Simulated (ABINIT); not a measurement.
## Band-structure run of TiAl (part 1 of 4)

- system: TiAl (2 atoms in the cell)
- method: Kohn-Sham DFT of a periodic cell, PBEsol, PseudoDojo NC SR PBEsol v0.4.1 standard, no spin polarisation (ABINIT 10.8.3)

The structure derives from a Materials Project entry.

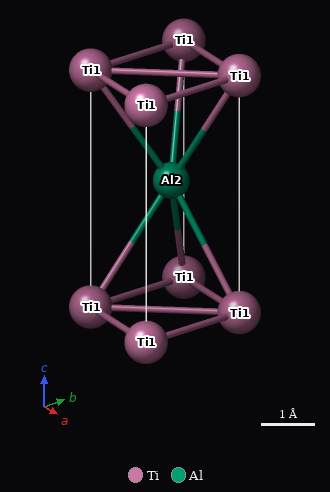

*The structure (ball-and-stick view of the cell of the calculation, seen slightly off an axis; atoms are numbered from 1 in the order of the input). An atom can appear more than once, as a periodic image.*

### Input
```
ndtset 2

pp_dirpath "./"
pseudos "Ti.upf, Al.upf"

acell 3*1.0
rprim
     5.4183403473     0.0000000000     0.0000000000
    -2.7091701735     4.6924203870     0.0000000000
     0.0000000000     0.0000000000     8.8402956583
ntypat 2
znucl 22 13
natom 2
typat 1 2
xcart
     0.0000000000     0.0000000000     0.0000000000
    -0.0000000001     1.6554146219     2.3390415000 Angstrom

ecut 42.0

ixc -116133

occopt 3
tsmear 0.00183747

nstep 100

iomode 3
prtwf 0
prteig 0
prtebands 0
prtden1 1

kptopt1 1
ngkpt1 11 11 6
nshiftk1 1
shiftk1 0.0 0.0 0.0
nband1 12
tolvrs1 1.0e-10

iscf2 -2
getden2 1
nband2 18
nbdbuf2 4
tolwfr2 1.0e-11
kptopt2 -7
ndivsm2 5
prteig2 1
kptbounds2
     0.0000000000     0.0000000000     0.0000000000
     0.5000000000     0.0000000000     0.0000000000
     0.3333333333     0.3333333333     0.0000000000
     0.0000000000     0.0000000000     0.0000000000
     0.0000000000     0.0000000000     0.5000000000
     0.5000000000     0.0000000000     0.5000000000
     0.3333333333     0.3333333333     0.5000000000
     0.0000000000     0.0000000000     0.5000000000
```

Launch command:
```bash
abinit run.abi > log 2>&1
```

### The program's output
```
.Version 10.8.3 of ABINIT
 DATASET    1 : space group P-6 m 2 (#187); Bravais hP (primitive hexag.)
================================================================================
 Values of the parameters that define the memory need for DATASET  1.
     intxc =       0    ionmov =       0      iscf =       7    lmnmax =       6
     lnmax =       6     mgfft =      54  mpssoang =       3    mqgrid =    3001
     natom =       2  nloc_mem =       1    nspden =       1   nspinor =       1
    nsppol =       1      nsym =      12    n1xccc =    2501    ntypat =       2
    occopt =       3   xclevel =       2
       mpw =        2952          nfft =       55296          nkpt =          64
================================================================================
================================================================================

 DATASET    2 : space group P-6 m 2 (#187); Bravais hP (primitive hexag.)
================================================================================
 Values of the parameters that define the memory need for DATASET  2.
     intxc =       0    ionmov =       0      iscf =      -2    lmnmax =       6
     lnmax =       6     mgfft =      54  mpssoang =       3    mqgrid =    3001
     natom =       2  nloc_mem =       1    nspden =       1   nspinor =       1
    nsppol =       1      nsym =      12    n1xccc =    2501    ntypat =       2
    occopt =       3   xclevel =       2
       mpw =        2952          nfft =       55296          nkpt =          56
================================================================================
================================================================================

--------------------------------------------------------------------------------
------------- Echo of variables that govern the present computation ------------
--------------------------------------------------------------------------------
 -outvars: echo values of preprocessed input variables --------
            acell      1.0000000000E+00  1.0000000000E+00  1.0000000000E+00 Bohr
              amu      4.78800000E+01  2.69815390E+01
             ecut      4.20000000E+01 Hartree
           getden1          0
           getden2          1
             iscf1          7
             iscf2         -2
                       outvar_i_n : Printing only first  50 k-points.
              ixc     -116133
           jdtset        1    2
                       outvar_i_n : Printing only first  50 k-points.
           kptopt1          1
           kptopt2         -7
         kptrlatt       11    0    0      0   11    0      0    0    6
          kptrlen1     5.30417739E+01
          kptrlen2     3.00000000E+01
            natom           2
            nband1         12
            nband2         18
           nbdbuf1          0
           nbdbuf2          4
           ndtset           2
           ndivsm1          0
           ndivsm2          5
            ngfft          32      32      54
             nkpt1         64
             nkpt2         56
            nstep         100
             nsym          12
           ntypat           2
                       prtocc : prtvol=0, do not print more k-points.
           occopt           3
        prtebands           0
           prteig1          0
           prteig2          1
            prtwf           0
            rprim      5.4183403473E+00  0.0000000000E+00  0.0000000000E+00
                      -2.7091701735E+00  4.6924203870E+00  0.0000000000E+00
                       0.0000000000E+00  0.0000000000E+00  8.8402956583E+00
           shiftk1     0.00000000E+00  0.00000000E+00  0.00000000E+00
           shiftk2     5.00000000E-01  5.00000000E-01  5.00000000E-01
          spgroup         187
           tolvrs1     1.00000000E-10
           tolvrs2     0.00000000E+00
           tolwfr1     0.00000000E+00
           tolwfr2     1.00000000E-11
           tsmear      1.83747000E-03 Hartree
            typat      1  2
                       outvars : Printing only first  50 k-points.
           xangst      0.0000000000E+00  0.0000000000E+00  0.0000000000E+00
                       5.2917711545E-11  1.6554146207E+00  2.3390414984E+00
            xcart      0.0000000000E+00  0.0000000000E+00  0.0000000000E+00
                       9.9999982029E-11  3.1282802580E+00  4.4201478292E+00
             xred      0.0000000000E+00  0.0000000000E+00  0.0000000000E+00
                       3.3333333333E-01  6.6666666667E-01  5.0000000000E-01
            znucl       22.00000   13.00000

================================================================================

 chkinp: Checking input parameters for consistency, jdtset=   1.

 chkinp: Checking input parameters for consistency, jdtset=   2.

================================================================================
== DATASET  1 ==================================================================

--- !DatasetInfo
iteration_state: {dtset: 1, }
dimensions: {natom: 2, nkpt: 64, mband: 12, nsppol: 1, nspinor: 1, nspden: 1, mpw: 2952, }
cutoff_energies: {ecut:  42.0, pawecutdg:  -1.0, }
electrons: {nelect:   1.50000000E+01, charge:   0.00000000E+00, occopt:   3.00000000E+00, tsmear:   1.83747000E-03, }
meta: {optdriver: 0, ionmov: 0, optcell: 0, iscf: 7, paral_kgb: 0, }
...

 Real(R)+Recip(G) space primitive vectors, cartesian coordinates (Bohr,Bohr^-1):
 R(1)=  5.4183403  0.0000000  0.0000000  G(1)=  0.1845584  0.1065548  0.0000000
 R(2)= -2.7091702  4.6924204  0.0000000  G(2)=  0.0000000  0.2131096  0.0000000
 R(3)=  0.0000000  0.0000000  8.8402957  G(3)=  0.0000000  0.0000000  0.1131184
 Unit cell volume ucvol=  2.2476567E+02 bohr^3
 Angles (23,13,12)=  9.00000000E+01  9.00000000E+01  1.20000000E+02 degrees

 getcut: wavevector=  0.0000  0.0000  0.0000  ngfft=  32  32  54
         ecut(hartree)=     42.000   => boxcut(ratio)=   2.02439

--- Pseudopotential description ------------------------------------------------
- pspini: atom type   1  psp file is ./Ti.upf
12 -116133 2 -1 1586                          pspcod,pspxc,lmax,lloc,mmax
     nproj     2     2     2

- pspini: atom type   2  psp file is ./Al.upf
12 -116133 2 -1 1876                          pspcod,pspxc,lmax,lloc,mmax
     nproj     2     2     2

   2.31814420E+02                                ecore*ucvol(ha*bohr**3)
--------------------------------------------------------------------------------

================================================================================

--- !BeginCycle
iteration_state: {dtset: 1, }
solver: {iscf: 7, nstep: 100, nline: 4, wfoptalg: 0, }
tolerances: {tolvrs: 1.00E-10, }
...

     iter   Etot(hartree)      deltaE(h)  residm     vres2
 ETOT  1  -61.560808587866    -6.156E+01 2.272E-01 5.748E+01
 ETOT  2  -61.554719715454     6.089E-03 1.426E-01 7.417E+02
 ETOT  3  -61.634971503429    -8.025E-02 2.834E-02 3.628E+01
 ETOT  4  -61.639347753486    -4.376E-03 2.663E-02 4.223E-01
 ETOT  5  -61.639398811840    -5.106E-05 5.335E-03 2.139E-02
 ETOT  6  -61.639401419168    -2.607E-06 1.488E-02 1.381E-03
 ETOT  7  -61.639401669246    -2.501E-07 1.340E-02 1.005E-04
 ETOT  8  -61.639401687618    -1.837E-08 1.296E-02 1.029E-06
 ETOT  9  -61.639401688640    -1.022E-09 4.307E-03 6.067E-08
 ETOT 10  -61.639401688710    -7.030E-11 2.545E-03 5.932E-10
 ETOT 11  -61.639401688716    -5.855E-12 1.089E-03 2.744E-10
 ETOT 12  -61.639401688716    -4.192E-13 5.870E-04 1.523E-12

 At SCF step   12       vres2   =  1.52E-12 < tolvrs=  1.00E-10 =>converged.

 Cartesian components of stress tensor (hartree/bohr^3)
  sigma(1 1)=  7.95100473E-05  sigma(3 2)=  0.00000000E+00
  sigma(2 2)=  7.95100475E-05  sigma(3 1)=  0.00000000E+00
  sigma(3 3)=  1.35253402E-04  sigma(2 1)= -1.49223706E-13

--- !ResultsGS
iteration_state: {dtset: 1, }
comment   : Summary of ground state results
lattice_vectors:
- [  5.4183403,   0.0000000,   0.0000000, ]
- [ -2.7091702,   4.6924204,   0.0000000, ]
- [  0.0000000,   0.0000000,   8.8402957, ]
lattice_lengths: [   5.41834,    5.41834,    8.84030, ]
lattice_angles: [ 90.000,  90.000, 120.000, ] # degrees, (23, 13, 12)
lattice_volume:   2.2476567E+02
convergence: {deltae: -4.192E-13, res2:  1.523E-12, residm:  5.870E-04, diffor: null, }
etotal    :  -6.16394017E+01
entropy   :   0.00000000E+00
fermie    :   3.11248632E-01
cartesian_stress_tensor: # hartree/bohr^3
- [  7.95100473E-05,  -1.49223706E-13,   0.00000000E+00, ]
- [ -1.49223706E-13,   7.95100475E-05,   0.00000000E+00, ]
- [  0.00000000E+00,   0.00000000E+00,   1.35253402E-04, ]
pressure_GPa:  -2.8859E+00
xred      :
- [  0.0000E+00,   0.0000E+00,   0.0000E+00, Ti]
- [  3.3333E-01,   6.6667E-01,   5.0000E-01, Al]
cartesian_forces: # hartree/bohr
- [ -0.00000000E+00,  -0.00000000E+00,  -0.00000000E+00, ]
- [ -0.00000000E+00,  -0.00000000E+00,  -0.00000000E+00, ]
force_length_stats: {min:   0.00000000E+00, max:   0.00000000E+00, mean:   0.00000000E+00, }
...

 Integrated electronic density in atomic spheres:
 ------------------------------------------------
 Atom  Sphere_radius  Integrated_density
    1        2.00000          9.51335583
    2        2.00000          0.91014374
================================================================================

 ----iterations are completed or convergence reached----

 Mean square residual over all n,k,spin=   20.408E-07; max=  58.700E-05
 reduced coordinates (array xred) for    2 atoms
       0.000000000000      0.000000000000      0.000000000000
       0.333333333333      0.666666666667      0.500000000000
 rms dE/dt=  0.0000E+00; max dE/dt=  0.0000E+00; dE/dt below (all hartree)
    1       0.000000000000      0.000000000000      0.000000000000
    2       0.000000000000      0.000000000000      0.000000000000

 cartesian coordinates (angstrom) at end:
    1      0.00000000000000     0.00000000000000     0.00000000000000
    2      0.00000000005292     1.65541462072830     2.33904149842171

 cartesian forces (hartree/bohr) at end:
    1     -0.00000000000000    -0.00000000000000    -0.00000000000000
    2     -0.00000000000000    -0.00000000000000    -0.00000000000000
 frms,max,avg= 0.0000000E+00 0.0000000E+00   0.000E+00  0.000E+00  0.000E+00 h/b

 cartesian forces (eV/Angstrom) at end:
    1     -0.00000000000000    -0.00000000000000    -0.00000000000000
    2     -0.00000000000000    -0.00000000000000    -0.00000000000000
 frms,max,avg= 0.0000000E+00 0.0000000E+00   0.000E+00  0.000E+00  0.000E+00 e/A
 length scales=  1.000000000000  1.000000000000  1.000000000000 bohr
              =  0.529177210544  0.529177210544  0.529177210544 angstroms
 Fermi (or HOMO) energy (hartree) =   0.31125   Average Vxc (hartree)=  -0.40120
 Eigenvalues (hartree) for nkpt=  64  k points:
 kpt#   1, nband= 12, wtk=  0.00138, kpt=  0.0000  0.0000  0.0000 (reduced coord)
  -1.75622   -0.89009   -0.87477   -0.87477   -0.01545    0.22724    0.24511    0.35905
   0.35905    0.41377    0.41377    0.45579
      occupation numbers for kpt#   1
   2.00000    2.00000    2.00000    2.00000    2.00000    2.00000    2.00000    0.00000
   0.00000    0.00000    0.00000    0.00000
 prteigrs : prtvol=0 or 1, do not print more k-points.

--- !EnergyTerms
iteration_state     : {dtset: 1, }
comment             : Components of total free energy in Hartree
kinetic             :  2.43243750235811E+01
hartree             :  1.81517608730803E+01
xc                  : -9.72835124504650E+00
Ewald energy        : -3.82921871093495E+01
psp_core            :  1.03136042670201E+00
local_psp           : -5.79970387032174E+01
non_local_psp       :  8.71548606705549E-01
internal            : -6.16385321275445E+01
'-kT*entropy'       : -8.69561171998755E-04
total_energy        : -6.16394016887165E+01
total_energy_eV     : -1.67729356732284E+03
band_energy         : -7.28029467191309E+00
...

 Cartesian components of stress tensor (hartree/bohr^3)
  sigma(1 1)=  7.95100473E-05  sigma(3 2)=  0.00000000E+00
  sigma(2 2)=  7.95100475E-05  sigma(3 1)=  0.00000000E+00
  sigma(3 3)=  1.35253402E-04  sigma(2 1)= -1.49223706E-13

-Cartesian components of stress tensor (GPa)         [Pressure= -2.8859E+00 GPa]
- sigma(1 1)=  2.33926635E+00  sigma(3 2)=  0.00000000E+00
- sigma(2 2)=  2.33926636E+00  sigma(3 1)=  0.00000000E+00
- sigma(3 3)=  3.97929248E+00  sigma(2 1)= -4.39031301E-09

================================================================================
== DATASET  2 ==================================================================

--- !DatasetInfo
iteration_state: {dtset: 2, }
dimensions: {natom: 2, nkpt: 56, mband: 18, nsppol: 1, nspinor: 1, nspden: 1, mpw: 2952, }
cutoff_energies: {ecut:  42.0, pawecutdg:  -1.0, }
electrons: {nelect:   1.50000000E+01, charge:   0.00000000E+00, occopt:   3.00000000E+00, tsmear:   1.83747000E-03, }
meta: {optdriver: 0, ionmov: 0, optcell: 0, iscf: -2, paral_kgb: 0, }
...

 mkfilename : getden/=0, take file _DEN from output of DATASET   1.

 Real(R)+Recip(G) space primitive vectors, cartesian coordinates (Bohr,Bohr^-1):
 R(1)=  5.4183403  0.0000000  0.0000000  G(1)=  0.1845584  0.1065548  0.0000000
 R(2)= -2.7091702  4.6924204  0.0000000  G(2)=  0.0000000  0.2131096  0.0000000
 R(3)=  0.0000000  0.0000000  8.8402957  G(3)=  0.0000000  0.0000000  0.1131184
 Unit cell volume ucvol=  2.2476567E+02 bohr^3
 Angles (23,13,12)=  9.00000000E+01  9.00000000E+01  1.20000000E+02 degrees

 getcut: wavevector=  0.0000  0.0000  0.0000  ngfft=  32  32  54
         ecut(hartree)=     42.000   => boxcut(ratio)=   2.02439
--------------------------------------------------------------------------------
```

The PBEsol band structure behind this (2 atoms in its input) took 2 min of wall time on one thread of Arm Neoverse V1. The host was shared, so the time is rough.
